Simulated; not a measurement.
# Single-point calculation of TaN (part 2 of 2)

Continued. System: TaN (slab, 24 atoms in the cell). Method: DFT PBE+D3(BJ), scalar-relativistic, plane waves, PAW, no spin polarisation; cutoff 420 eV, 3×3×1 k-mesh, Gaussian smearing of 0.1 eV. The structure derives from an entry of the Crystallography Open Database. It belongs to a series of runs on one base structure; here: the slab at its places in the relaxed adsorbed structure.

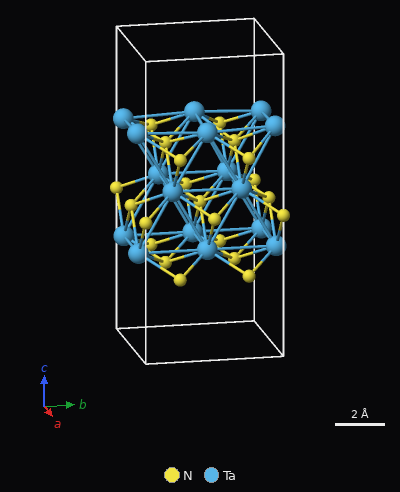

**Figure 1.** The structure as given in the input (ball-and-stick view of the cell of the calculation, with the vacuum cut short, seen slightly off an axis). An atom can appear more than once, as a periodic image.

## Output, continued
```
  k-point 1: bands = ["-66.6246", "-66.6150", "-66.4883", "-66.4805", "-66.3656", "-66.3222", "-66.3150", "-66.2876", "-66.2716", "-66.2619", "-66.2362", "-66.2214", "-33.6091", "-33.5377", "-33.5210", "-33.4598", "-33.4027", "-33.4015", "-33.3575", "-33.3276", "-33.2306", "-33.2045", "-33.1913", "-33.1555", "-33.1494", "-33.1323", "-33.0768", "-33.0357", "-33.0176", "-32.9594", "-32.9445", "-32.8670", "-32.8532", "-32.7821", "-32.7799", "-32.7449", "-32.7356", "-32.7152", "-32.6874", "-32.6462", "-32.6269", "-32.6104", "-32.5916", "-32.5811", "-32.5233", "-32.4287", "-32.3866", "-32.3542", "-14.9065", "-14.1075", "-13.9399", "-13.8532", "-13.6511", "-13.4676", "-13.4624", "-13.3065", "-11.9924", "-11.3509", "-11.3326", "-11.0552", "-6.2622", "-5.5348", "-5.4916", "-5.4785", "-5.4115", "-5.3424", "-5.2687", "-4.9390", "-4.9176", "-4.2954", "-4.2752", "-3.8115", "-3.4905", "-3.4565", "-3.4520", "-3.1945", "-3.1322", "-2.8138", "-2.6850", "-2.6247", "-2.4730", "-2.3875", "-2.3865", "-2.3249", "-2.1502", "-2.0087", "-1.7272", "-1.4217", "-1.3775", "-1.1985", "-1.0900", "-0.8625", "-0.8476", "-0.4931", "-0.0535", "0.0886", "0.2300", "0.2963", "0.3740", "0.4078", "0.5910", "0.7286", "1.0704", "1.1517", "1.2562", "1.2804", "1.5380", "1.5457", "1.8318", "2.4660", "2.5898", "2.7082", "3.0848", "3.5848", "3.5914", "3.9446", "4.0746", "4.1191", "4.2366", "4.3969", "4.5008", "4.5636", "4.8096", "4.9217", "5.0083", "5.1594", "5.2484", "5.3035", "5.4616", "5.5098", "5.7425", "5.7966"]
  k-point 2: bands = ["-66.6235", "-66.6146", "-66.4887", "-66.4817", "-66.3602", "-66.3339", "-66.3053", "-66.2845", "-66.2691", "-66.2529", "-66.2510", "-66.2247", "-33.6475", "-33.5669", "-33.4529", "-33.4391", "-33.3860", "-33.3620", "-33.3124", "-33.2943", "-33.2857", "-33.1820", "-33.1158", "-33.0978", "-33.0670", "-33.0436", "-33.0348", "-33.0122", "-32.9493", "-32.9393", "-32.9310", "-32.9097", "-32.8786", "-32.8630", "-32.8424", "-32.8338", "-32.7973", "-32.7779", "-32.7544", "-32.7098", "-32.6356", "-32.6161", "-32.5934", "-32.5919", "-32.5478", "-32.5425", "-32.3462", "-32.3012", "-14.8191", "-13.9937", "-13.9524", "-13.7533", "-13.6289", "-13.6139", "-13.4612", "-13.3413", "-12.0231", "-11.3607", "-11.3563", "-11.0951", "-5.8423", "-5.7080", "-5.6038", "-5.5829", "-5.5648", "-5.4698", "-5.2864", "-4.4790", "-4.2087", "-4.0992", "-4.0941", "-3.9266", "-3.8544", "-3.4136", "-3.3815", "-3.2917", "-3.2246", "-3.1286", "-3.0272", "-2.9201", "-2.8372", "-2.3912", "-2.2191", "-2.1912", "-2.1428", "-2.0736", "-1.9611", "-1.8333", "-1.7585", "-1.6190", "-0.9399", "-0.6776", "-0.3310", "-0.0856", "0.0139", "0.0725", "0.1413", "0.2477", "0.5439", "0.6536", "0.6798", "1.1409", "1.1566", "1.3003", "1.3269", "1.3386", "1.4782", "1.8175", "2.0706", "2.4525", "2.6485", "2.7693", "2.8213", "2.9363", "3.6030", "3.7351", "3.9916", "4.2116", "4.5029", "4.6209", "4.7236", "4.7658", "4.8935", "4.9135", "5.0164", "5.1423", "5.4292", "5.4846", "5.5119", "5.5809", "5.5982", "5.7451"]
  k-point 4: bands = ["-66.6200", "-66.6136", "-66.4896", "-66.4852", "-66.3539", "-66.3284", "-66.3116", "-66.2777", "-66.2710", "-66.2607", "-66.2466", "-66.2320", "-33.5030", "-33.4378", "-33.4105", "-33.3420", "-33.3261", "-33.2970", "-33.2693", "-33.2546", "-33.2293", "-33.1997", "-33.1318", "-33.1158", "-33.0730", "-33.0527", "-33.0257", "-33.0100", "-32.9886", "-32.9786", "-32.9597", "-32.9363", "-32.9242", "-32.8778", "-32.8443", "-32.8421", "-32.8000", "-32.7959", "-32.7317", "-32.7078", "-32.6745", "-32.6541", "-32.6291", "-32.6131", "-32.5997", "-32.5616", "-32.5004", "-32.4517", "-14.5498", "-13.9882", "-13.9010", "-13.8069", "-13.7331", "-13.5598", "-13.4819", "-13.4616", "-11.7836", "-11.3307", "-11.3277", "-11.3213", "-5.5085", "-5.3150", "-5.2081", "-5.1925", "-5.1780", "-5.1020", "-5.0280", "-4.6488", "-4.4170", "-4.0157", "-3.9254", "-3.8457", "-3.7385", "-3.5729", "-3.5086", "-3.4941", "-3.4207", "-3.3198", "-3.0116", "-2.9577", "-2.9224", "-2.8926", "-2.6898", "-2.5474", "-2.1307", "-2.1209", "-1.7704", "-1.7685", "-1.3193", "-1.3142", "-1.1983", "-0.8378", "-0.7612", "-0.1328", "0.0373", "0.0669", "0.2685", "0.3482", "0.3708", "0.5103", "0.6067", "0.6993", "0.8650", "1.2101", "1.3009", "1.3435", "1.5051", "1.6474", "1.6907", "1.8966", "2.2127", "2.6681", "3.3916", "3.6342", "3.8177", "4.0110", "4.0957", "4.1800", "4.3057", "4.4824", "4.6051", "4.7863", "4.8866", "4.9481", "5.1202", "5.1717", "5.2448", "5.2774", "5.4388", "5.5247", "5.6460", "5.7473"]
```

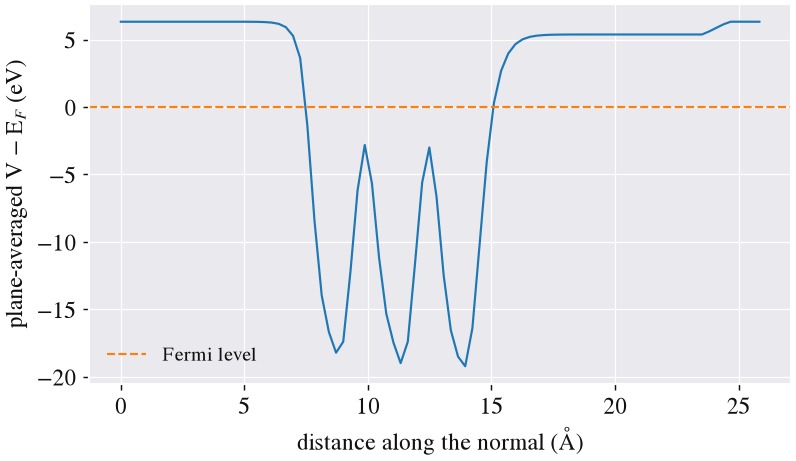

**Figure 2.** Plane average of the electrostatic potential energy of an electron across the cell, from the Fermi level. The vacuum level lies 5.37 eV above the Fermi level on the upper side and 6.32 eV on the lower.

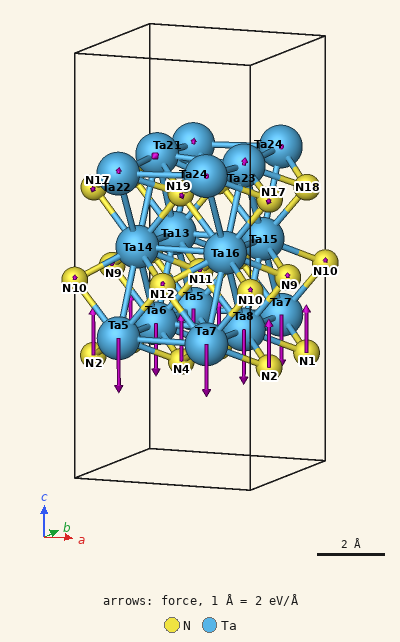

**Figure 3.** Forces on the atoms as pink arrows (ball-and-stick view of the cell of the calculation, with the vacuum cut short, seen slightly off an axis; atoms are numbered from 1 in the order of the input); the smallest are left out. The largest act on Ta8 (3.41 eV/Å); Ta5 (3.40 eV/Å); Ta6 (3.28 eV/Å); Ta7 (3.27 eV/Å), among others. The geometry is not a stationary point of this energy.

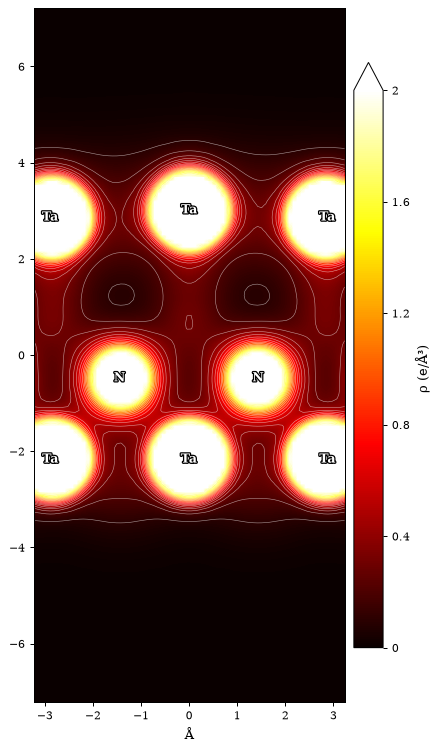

**Figure 4.** Valence charge density (pseudo) on the (010) plane of the calculation cell, a cut from vacuum to vacuum. Atoms in the plane: Ta and N. Ta–N (2.22 Å): ρ at the midpoint is about 0.54 e/Å³. Ta–Ta (2.88 Å): ρ at the midpoint is about 0.28 e/Å³. The density dies away to nearly zero in the vacuum. The plotted fields are those of the smooth pseudo-waves, so they aren't physical inside the PAW spheres.

This output came from the following input.

## The input
```yaml
crystal:
  lattice:
    - [5.7615861975, 0.0, 0.0]
    - [0.0, 5.8570264691, 0.0]
    - [0.0, 0.0, 26.132222665]
  atoms:
    - { symbol: "N", position: [0.0, 0.75, 0.3061354598] }
    - { symbol: "N", position: [0.0, 0.25, 0.3061354598] }
    - { symbol: "N", position: [0.5, 0.75, 0.3061354598] }
    - { symbol: "N", position: [0.5, 0.25, 0.3061354598] }
    - { symbol: Ta, position: [0.25, 0.0, 0.3384859017] }
    - { symbol: Ta, position: [0.25, 0.5, 0.3384859017] }
    - { symbol: Ta, position: [0.75, 0.0, 0.3384859017] }
    - { symbol: Ta, position: [0.75, 0.5, 0.3384859017] }
    - { symbol: "N", position: [0.0, 0.5, 0.4031867856] }
    - { symbol: "N", position: [0.0, 0.0, 0.4031867856] }
    - { symbol: "N", position: [0.5, 0.5, 0.4031867856] }
    - { symbol: "N", position: [0.5, 0.0, 0.4031867856] }
    - { symbol: Ta, position: [0.2499938054, 0.7505025269, 0.4359827958] }
    - { symbol: Ta, position: [0.2497918438, 0.2506382346, 0.4372167788] }
    - { symbol: Ta, position: [0.7500721069, 0.7494501738, 0.4363197952] }
    - { symbol: Ta, position: [0.750019399, 0.2492940707, 0.437199348] }
    - { symbol: "N", position: [0.0024532811, 0.2505626572, 0.5035400849] }
    - { symbol: "N", position: [0.0022444545, 0.7488699869, 0.5004237124] }
    - { symbol: "N", position: [0.4974941914, 0.2499365034, 0.5035045986] }
    - { symbol: "N", position: [0.4974705842, 0.7498367801, 0.5002994221] }
    - { symbol: Ta, position: [0.2512543426, 0.5121765728, 0.5368274864] }
    - { symbol: Ta, position: [0.2495483413, -0.0033460741, 0.531762632] }
    - { symbol: Ta, position: [0.7492241275, 0.500236867, 0.5310857729] }
    - { symbol: Ta, position: [0.7500785247, -0.007685251, 0.536193707] }
basis:
  ecutwfc: 420
kpoints:
  mp_grid: { grid: [3, 3, 1] }
hamiltonian:
  xc: pbe
  dispersion: d3bj
scf:
  occupations: { method: gaussian, width: 0.1 }
output:
  forces: true
  eigenvalues: true
  write_density: true
  volumetric_format: npy
efield:
  axis: 3
  dipole_correction: true
  ramp_width: 0.04
```

Launch command:
```bash
dft run input.yaml --threads 4 --pin off --max-ram 10240MiB --backend cpu --events-out ev --progress --plain --runs-dir out
```

## Results in brief

- outcome: converged
- electrons treated: 216
- free energy: −123817.3887 eV
- work function, top face: 5.37 eV
- work function, bottom face: 6.32 eV
- Fermi energy: 1.745 eV
- gap on the k-point mesh: none (metallic)
- work function (upper face): 5.37 eV
- largest force (length of the vector): 3.405 eV/Å
- hardware: 4 threads of Intel Xeon (Sapphire Rapids), 32 GiB of memory available, shared host
- wall time: 13 s (CPU time 51 s)
- peak memory: 2.2 GiB

Spin–orbit coupling is left out, which matters for Ta.
